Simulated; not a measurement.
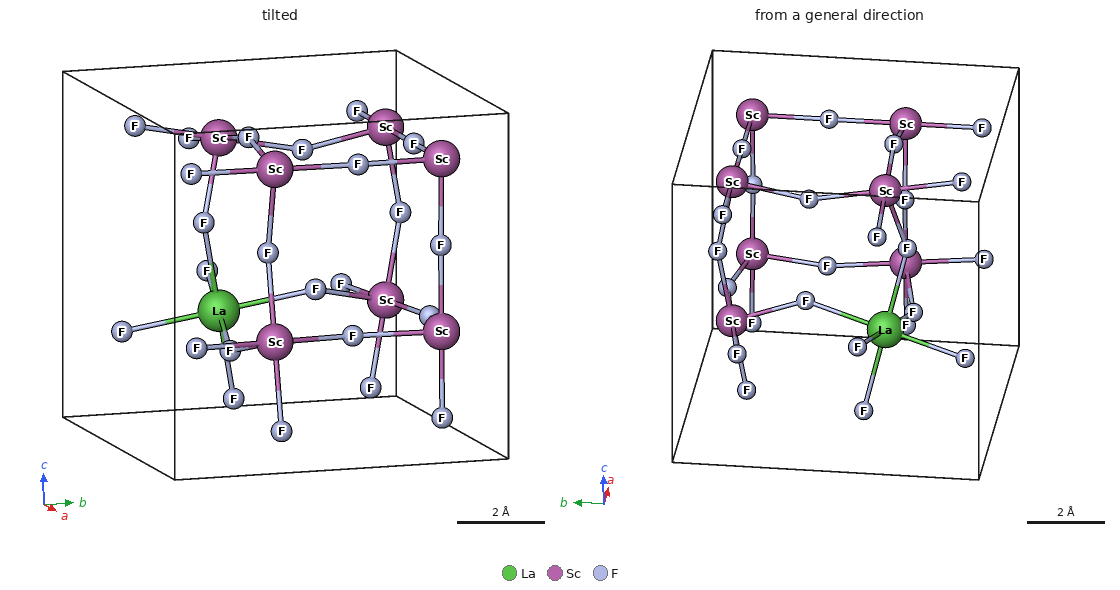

The figure gives a ball-and-stick picture of the atoms, viewed slightly off an axis and from a general direction. The outline marks the supercell. The host is ScF₃, in a cell of 32 sites, and the cell carries a charge of -1.

What defect is present?

Answer. Lanthanum on a scandium site (a substitutional impurity). It is bonded to six F in an octahedral arrangement at about 2.3 Å.

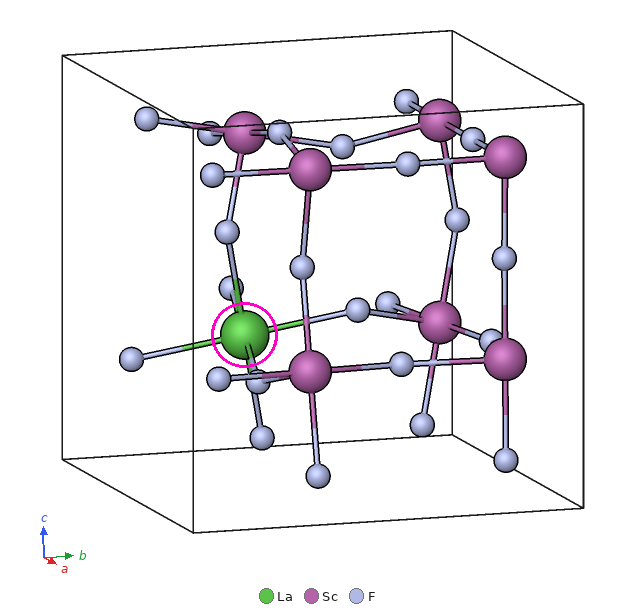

The same cell with a ring at the defect's site.

The atoms were relaxed in the host's cell with DFT PBE, scalar-relativistic, plane waves, PAW.

The PBE relaxation behind this (32 atoms in its input) needed 3.5 min of wall time on 8 threads of Arm Neoverse V1, with a peak memory of 3.2 GiB. The machine was shared, so the time is rough. The program was a development build.
